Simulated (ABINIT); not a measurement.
System: GaP, space group R-3m, 4 atoms in the primitive cell.

```xyz
4
Lattice="1.9430 1.1218 6.4308 -1.9430 1.1218 6.4308 0.0000 -2.2436 6.4308" Properties=species:S:1:pos:R:3 pbc="T T T"
Ga    0.0000    0.0000   10.8930
Ga    0.0000    0.0000    8.3994
P     0.0000    0.0000   18.1853
P     0.0000    0.0000    1.1072
```

ABINIT; PBEsol, JTH PAW PBE v2.0, no spin polarisation, no spin-orbit coupling, 8×8×8 k mesh, 544 eV cutoff, Fermi-Dirac smearing of 0.05 eV.

Predict the main features of the band structure. The path is Γ–L–B1.

The material is gapped. The gap along this path is 1.02 eV and direct: both edges lie at Γ. Points of the k mesh off the path narrow it to 0.73 eV. Two bands meet at the valence-band top at Γ: it is doubly degenerate (spin aside). The top valence band spans 1.8 eV and the lowest conduction band 1.9 eV. The direct gaps are 1.02 eV at Γ, 3.28 eV at L and 2.85 eV at B1.

The PAW data sets were made with another functional. LDA, GGA and most meta-GGA functionals understate gaps. The usual form of GaP is zincblende. In reduced coordinates of the cell that was run, L is (0.5, 0, 0) and B1 is (0.5, 0.187, −0.187).

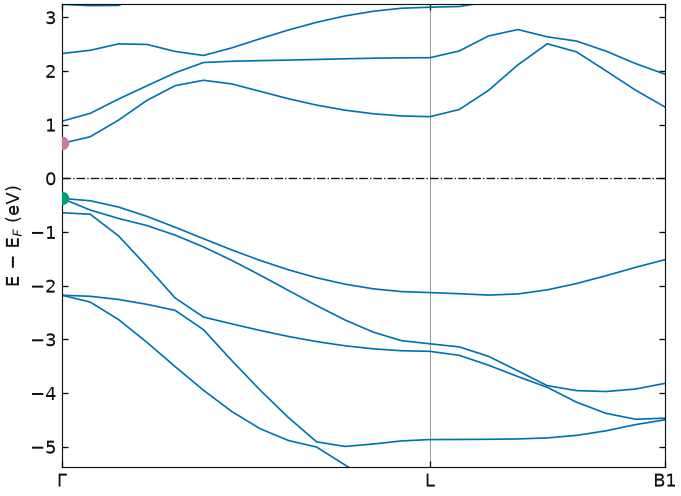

Band structure. Energies are counted from the Fermi level.

Run time: the PBEsol band structure behind this (4 atoms in its input) took 6.1 min of wall time on one thread of Arm Neoverse V1. The command was `abinit run.abi > log 2>&1`. The host was shared with other jobs, which can slow a run.
